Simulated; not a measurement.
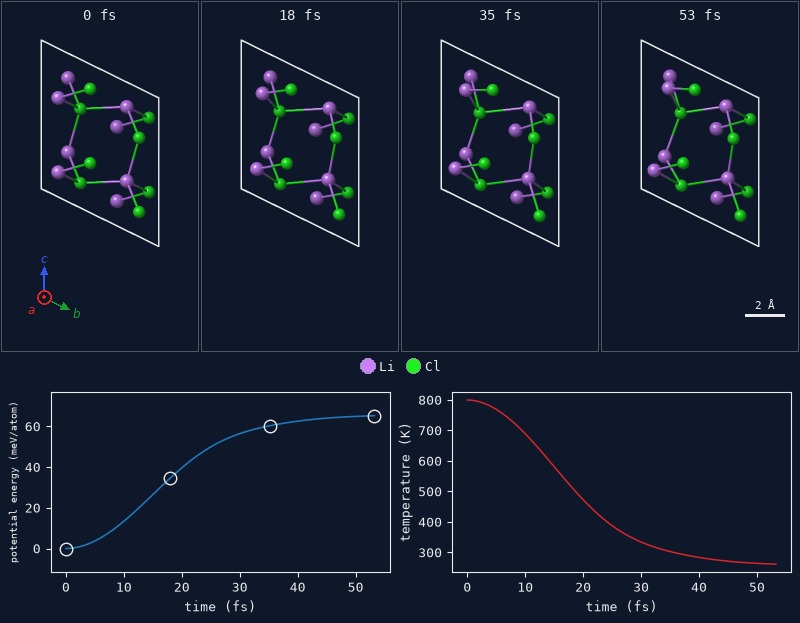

A Born-Oppenheimer molecular dynamics run of a 16-atom cell of LiCl (set up in P6_3mc), 53 fs long. Frames and the history of the run. A ball-and-stick model of the reduced simulation cell, seen along the a axis. Bonds to atoms that aren't drawn are left out. Lengths and directions refer to the drawn axes.

Method: DFT PBE, scalar-relativistic, plane waves, PAW. Set-up: plane-wave cutoff 420 eV; k-point mesh 2 × 2 × 2; Fermi-Dirac smearing 0.0689 eV; volume 1.02 times that of the reference cell; constant energy (NVE); velocities drawn for 800 K; time step 0.75 fs.

### What happens in this trajectory?

In the second half of the run the atoms are, in the root-mean-square, this far from where they began (common drift taken out): Li 0.38 Å, Cl 0.26 Å. The run lasts only 53 fs, too short to tell vibration from diffusion. The mean temperature in the second half is 293 K (standard deviation 29 K). The potential energy still changes at the end, so equilibrium isn't shown. The potential energy in the second half lies on average 61.5 meV per atom above the first frame. The mean pressure there is 0.3 GPa.

The run took about 6 core-minutes on a shared host.
